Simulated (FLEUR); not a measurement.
## Energy of HgTe along an even scaling of the cell

System: HgTe (F-43m, 2 atoms in the cell).
Method: Kohn-Sham DFT of a periodic cell, LDA, all-electron, no spin polarisation (FLEUR MaX-R8.1 (later development tree)).

The 5 runs differ only in the geometry, by an even scaling of the cell at fixed fractional positions. The structure derives from an entry of the Crystallography Open Database.

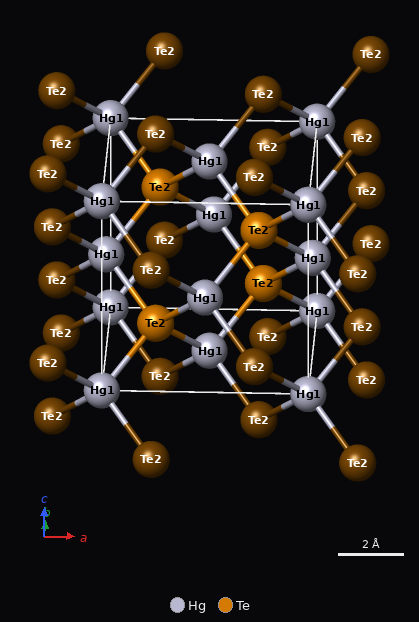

Figure 1. The structure of run 3 (ball-and-stick view of the cell 4 times as large as that of the calculation, set on its symmetry axes, seen at an oblique angle; neighbours outside the cell are drawn fainter; atoms are numbered from 1 in the order of the input). An atom can appear more than once, as a periodic image.

### Input of run 3
```
<?xml version="1.0" encoding="UTF-8" standalone="no"?>
<fleurInput fleurInputVersion="0.39">
   <comment>
      HgTe                                                                                                
   </comment>
   <calculationSetup>
      <cutoffs Kmax="4.26" Gmax="13.2" GmaxXC="13.2" numbands="0"/>
      <scfLoop itmax="60" minDistance="0.00001" maxIterBroyd="15" imix="Anderson" alpha="0.05" precondParam="0.0" spinf="2.0" sdNocoIR="T"/>
      <coreElectrons ctail="T" frcor="F" kcrel="0" coretail_lmax="0"/>
      <xcFunctional name="vwn" relativisticCorrections="F"/>
      <magnetism jspins="1"/>
      <soc l_soc="F" theta="0.0" phi="0.0" spav="F"/>
      <expertModes spex="0" secvar="F"/>
      <geometryOptimization l_f="F" forcealpha="1.0" forcemix="BFGS" epsdisp="0.00001" epsforce="0.00001"/>
      <ldaU l_linMix="F" mixParam="0.05" spinf="1.0"/>
   </calculationSetup>
   <cell>
      <bzIntegration valenceElectrons="42.0" mode="hist" fermiSmearingEnergy="0.00183747">
         <kPointListSelection listName="default-1"/>
         <!-- k-points included here -->
         <xi:include xmlns:xi="http://www.w3.org/2001/XInclude" href="kpts.xml"> </xi:include>
      </bzIntegration>
      <!-- symmetry operations included here -->
      <xi:include xmlns:xi="http://www.w3.org/2001/XInclude" href="sym.xml"> </xi:include>
      <bulkLattice scale="1.0000000000">
         <bravaisMatrix>
            <row-1>    0.0000000000000000     6.0745246275267002     6.0745246275267002</row-1>
            <row-2>    6.0745246275267002     0.0000000000000000     6.0745246275267002</row-2>
            <row-3>    6.0745246275267002     6.0745246275267002     0.0000000000000000</row-3>
         </bravaisMatrix>
      </bulkLattice>
   </cell>
   <atomSpecies>
      <species name="Mercury (Hg)" element="Hg" atomicNumber="80">
         <mtSphere radius="2.3" gridPoints="783" logIncrement="0.017"/>
         <atomicCutoffs lmax="9" lnonsphr="9"/>
         <electronConfig flipSpins="F">
            <coreConfig>(1s1/2) (2s1/2) (2p1/2) (2p3/2) (3s1/2) (3p1/2) (3p3/2) (4s1/2) (3d3/2) (3d5/2) (4p1/2) (4p3/2) (4d3/2) (4d5/2) (4f5/2) (4f7/2)</coreConfig>
            <valenceConfig>(5s1/2) (5p1/2) (5p3/2) (6s1/2) (5d3/2) (5d5/2)</valenceConfig>
         </electronConfig>
         <energyParameters s="6" p="6" d="5" f="5"/>
         <lo type="SCLO" l="0" n="5" eDeriv="0"/>
         <lo type="SCLO" l="1" n="5" eDeriv="0"/>
         <lo type="SCLO" l="1" n="5" eDeriv="1"/>
         <lo type="SCLO" l="2" n="5" eDeriv="2"/>
         <lo type="SCLO" l="3" n="5" eDeriv="2"/>
      </species>
      <species name="Tellurium (Te)" element="Te" atomicNumber="52">
         <mtSphere radius="2.43" gridPoints="829" logIncrement="0.016"/>
         <atomicCutoffs lmax="10" lnonsphr="10"/>
         <electronConfig flipSpins="F">
            <coreConfig>(1s1/2) (2s1/2) (2p1/2) (2p3/2) (3s1/2) (3p1/2) (3p3/2) (4s1/2) (3d3/2) (3d5/2)</coreConfig>
            <valenceConfig>(4p1/2) (4p3/2) (5s1/2) (4d3/2) (4d5/2) (5p1/2) (5p3/2)</valenceConfig>
            <stateOccupation state="(5p1/2)" spinUp="0.666667" spinDown="0.666667"/>
            <stateOccupation state="(5p3/2)" spinUp="1.333333" spinDown="1.333333"/>
         </electronConfig>
         <energyParameters s="5" p="5" d="5" f="4"/>
         <lo type="SCLO" l="1" n="4" eDeriv="0"/>
         <lo type="SCLO" l="1" n="4" eDeriv="1"/>
         <lo type="SCLO" l="2" n="4" eDeriv="0"/>
         <lo type="SCLO" l="2" n="4" eDeriv="1"/>
         <lo type="SCLO" l="0" n="5" eDeriv="2"/>
         <lo type="SCLO" l="3" n="4" eDeriv="2"/>
      </species>
   </atomSpecies>
   <atomGroups>
      <atomGroup species="Mercury (Hg)">
         <relPos label="                   1">.0000000000 .0000000000 .0000000000</relPos>
         <force calculate="T" relaxXYZ="TTT"/>
      </atomGroup>
      <atomGroup species="Tellurium (Te)">
         <relPos label="                   2">-1.000/4.000 -1.000/4.000 -1.000/4.000</relPos>
         <force calculate="T" relaxXYZ="TTT"/>
      </atomGroup>
   </atomGroups>
   <output dos="F" band="F" slice="F">
      <checks vchk="F" cdinf="F"/>
      <bandDOS minEnergy="-.5*Htr" maxEnergy="0.5*Htr" sigma="0.015" storeEVData="T"/>
      <vacuumDOS vacdos="F" integ="F" star="F" nstars="0" locx1="0.0" locy1="0.0" locx2="0.0" locy2="0.0" nstm="0" tworkf="0.0"/>
      <unfoldingBand unfoldBand="F" supercellX="1" supercellY="1" supercellZ="1"/>
      <plotting iplot="0" polar="F">
         <plot TwoD="T" vec1="  1.0  0.0  0.0" vec2="  0.0  1.0  0.0" vec3="  0.0  0.0  1.0" zero="  0.0  0.0  0.0" file="plot"/>
      </plotting>
      <chargeDensitySlicing numkpt="0" minEigenval="0.0" maxEigenval="0.0" nnne="0" pallst="F"/>
      <specialOutput eonly="F"/>
      <moessbauerParams electricFieldGradient="T" isomerShift="T" coreHyperfine="T" valenceHyperfine="T"/>
      <magneticCircularDichroism mcd="F" energyLo="-10.0" energyUp="0.0"/>
   </output>
  <!-- We include the file relax.xml here to enable relaxations (see documentation) -->
  <xi:include xmlns:xi="http://www.w3.org/2001/XInclude" href="relax.xml"> <xi:fallback/> </xi:include>
</fleurInput>
```

Command:
```bash
inpgen -f crystal.txt -profile fastHighL; fleur_MPI
```

Lattice vectors (Å) and fractional positions of run 3:
```
   0.000000    3.214500    3.214500
   3.214500    0.000000    3.214500
   3.214500    3.214500    0.000000
Hg  0.000000  0.000000  0.000000
Te  0.750000  0.750000  0.750000
```

Run 4 has the same physical settings and fractional positions; its lattice vectors (Å) are:
```
   0.000000    3.256801    3.256801
   3.256801    0.000000    3.256801
   3.256801    3.256801    0.000000
```

### Results, with one run withheld

| run | volume per atom (Å³) | free energy per atom, from the lowest run given (meV) |
| --- | --- | --- |
| 1 | 31.223 | 22.36 |
| 2 | 31.887 | 10.08 |
| 3 | 33.215 | 0.00 |
| 4 | 34.544 | ? |
| 5 | 35.208 | 14.18 |

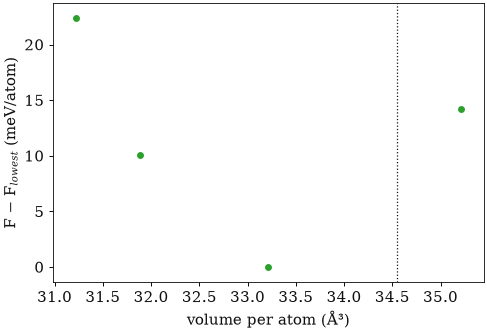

Figure 2. Free energy per atom of the runs given; the dotted line marks run 4.

Estimate the energy of run 4 from the others.

A quadratic polynomial in V^(−2/3) (the Birch–Murnaghan form), fitted to the 4 runs given, misses them by at most 0.04 meV per atom. With x = V^(−2/3) − 0.09754 Å⁻², it reads F = 1.1241 + 2420.2 x + 1.2037e+06 x² (meV per atom). At run 4 it gives 6.03 meV per atom, and the run itself gives 6.10. The fit has its minimum at 33.341 Å³ per atom, where V d²F/dV² gives 47.9 GPa: the bulk modulus at this level, since symmetry fixes the shape and the positions.

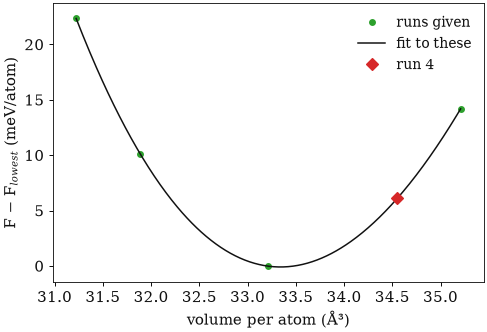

Figure 3. The fit and the withheld run.

### Output (run 4)
```
Welcome to FLEUR        (www.flapw.de)
      MaX-Release 8.1          (www.max-centre.eu)

 ========== k-point set info ==========
 Selected k-point list: default-1
 k-point list type: mesh
 7 x 7 x 7
 Number of k points: 20

 ------------Calculation Setup---------------------------
 Number of MPI-tasks      :            1
 Number of PE/node        :            1
 Number of OMP-threads    :            1
 Most efficient MPI parallelization for:
           1           2           4           5          10          20
 Additional eigenvalue parallelization possible
 Number of basis functions:          704
 Approximate size of matrices (H+S) per k-point:         0.015 GB
 --------------------------------------------------------

 Iteration:     1   Distance:       8.82131212 me/bohr^3

 Iteration:     2   Distance:       8.14497846 me/bohr^3

 Iteration:     3   Distance:       4.08799171 me/bohr^3

 Iteration:     4   Distance:       1.14188550 me/bohr^3

 Iteration:     5   Distance:       0.89781672 me/bohr^3

 Iteration:     6   Distance:       0.10598301 me/bohr^3

 Iteration:     7   Distance:       0.06395297 me/bohr^3

 Iteration:     8   Distance:       0.02059400 me/bohr^3

 Iteration:     9   Distance:       0.00290338 me/bohr^3

 Iteration:    10   Distance:       0.00225854 me/bohr^3

 Iteration:    11   Distance:       0.00092225 me/bohr^3

 Iteration:    12   Distance:       0.00010766 me/bohr^3

 Iteration:    13   Distance:       0.00002320 me/bohr^3

 Iteration:    14   Distance:       0.00000739 me/bohr^3

 ********************************************************************
 Run finished successfully
 Stop message:
   all done
 ********************************************************************
```

Notes: Spin–orbit coupling is left out, which matters for Hg.

Cost: 5 timed runs behind this (LDA equation of state; inputs of 2 atoms) needed 2.1 to 2.9 min of wall time each (median 2.5 min), on one thread of Intel Xeon at 2.5 GHz (Skylake/Cascade Lake). The hosts were shared with other jobs, which can slow a run.
